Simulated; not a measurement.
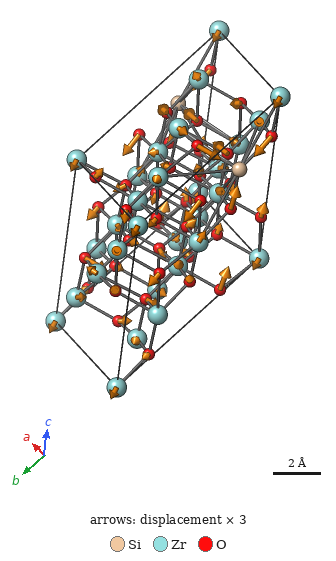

This is a relaxation of a defect cell of composition Zr15SiO32. The starting structure is drawn; orange arrows show the displacements, 3 times their true length.

The picture is a ball-and-stick view of the cell of the calculation, seen from a free direction.

Case: Si on a Zr site (a), charge +0, atoms relaxed at the host's cell.

The calculation used an electronic-structure code, DFT PBE, scalar-relativistic, plane waves, PAW. (plane-wave cutoff 420 eV; k-point mesh 2 × 2 × 2; occupations gaussian; smearing width 0.01 eV; mesh shifted by (0.5, 0.5, 0.5); no spin polarisation; atoms relaxed in a fixed cell; force threshold 0.025 eV/Å; at most 45 steps)

What did the optimiser do to the structure, and how much energy did it gain?

Answer. The largest moves, 0.40 Å, are those of O atoms. Largest moves by element: O 0.40 Å, Zr 0.20 Å. Si stays in place. The cell stays as it was. Among the contacts that change: O–Zr 2.431 → 2.852 Å, O–Si 2.077 → 1.677 Å, O–Si 2.431 → 2.800 Å, O–Zr 2.431 → 2.145 Å. Among the angles between lasting bonds that change: Zr–O–Zr 121.3° → 134.3°, Zr–O–Zr 109.1° → 119.9°, Zr–O–Zr 109.1° → 99.1°. The energy falls by 4.292 eV per cell of the calculation in 9 accepted moves (10 points after the start). Largest force component: 2.7 eV/Å at the start, 0.0012 eV/Å at the end. The line search rejected the trial step at point 6 of the run, counted from 0.

Run time: a run of the PBE relaxation behind this (48 atoms in its input) needed 4.5 min of wall time on 4 threads of Arm Neoverse V1, with a peak memory of 2.1 GiB. Launch command: `dft run input.yaml --threads 4 --pin off --max-ram 6144MiB --backend cpu --events-out ev --progress --plain --runs-dir out`. The machine was shared, and the program was a development build.
